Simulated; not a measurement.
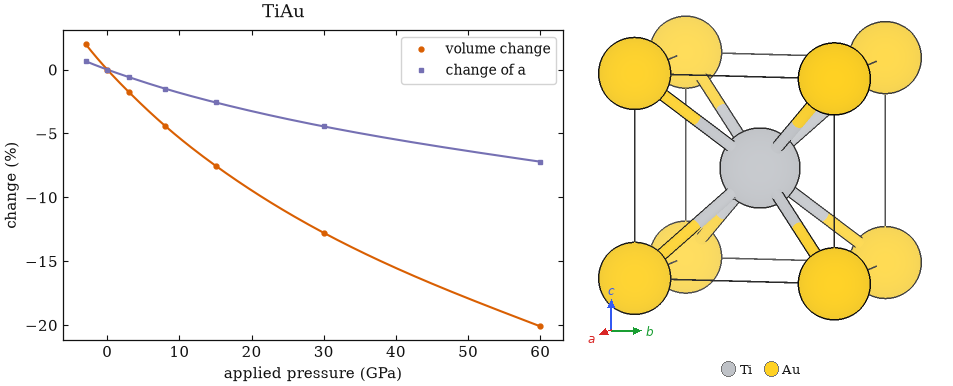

Computed with an electronic-structure code: volume, enthalpy and cell of a crystal along a series of hydrostatic pressures at zero temperature, keeping its symmetry; changes are against the given cell; the k mesh follows the cell and the gap; plane waves with PAW datasets, Γ-centred k mesh. Level: PBEsol, no spin polarisation.

| setting | value |
| --- | --- |
| wave cutoff | 420 eV |
| occupations | Gaussian |
| k mesh at zero pressure | 14×14×14 |
| smearing width at zero pressure | 0.1 eV |

Cell as given: a = 3.218 Å, b = 3.218 Å, c = 3.218 Å, α = 90.00°, β = 90.00°, γ = 90.00°; 2 atoms.

Caption: Volume change and change of a against applied pressure for TiAu, space group Pm-3m (No. 221). The conventional cell is drawn beside the plot.

The change of b equals the change of a; the change of c equals the change of a.

The volume change falls from 2.00 % at applied pressure −3 GPa to −20.10 % at 60 GPa. The change of a falls from 0.66 % at applied pressure −3 GPa to −7.21 % at 60 GPa. The solid is metallic at every point.

Caveats: no spin polarisation, a magnetic state may lie lower.

Time and hardware: 7 timed runs behind this (inputs of 2 atoms) needed 19 to 21 s of wall time each (median 21 s), on one thread of Arm Neoverse V2 (where recorded). Of these: PBEsol cell relaxation, 21 s. Some hosts were shared, so the times are rough. The program was a development build.
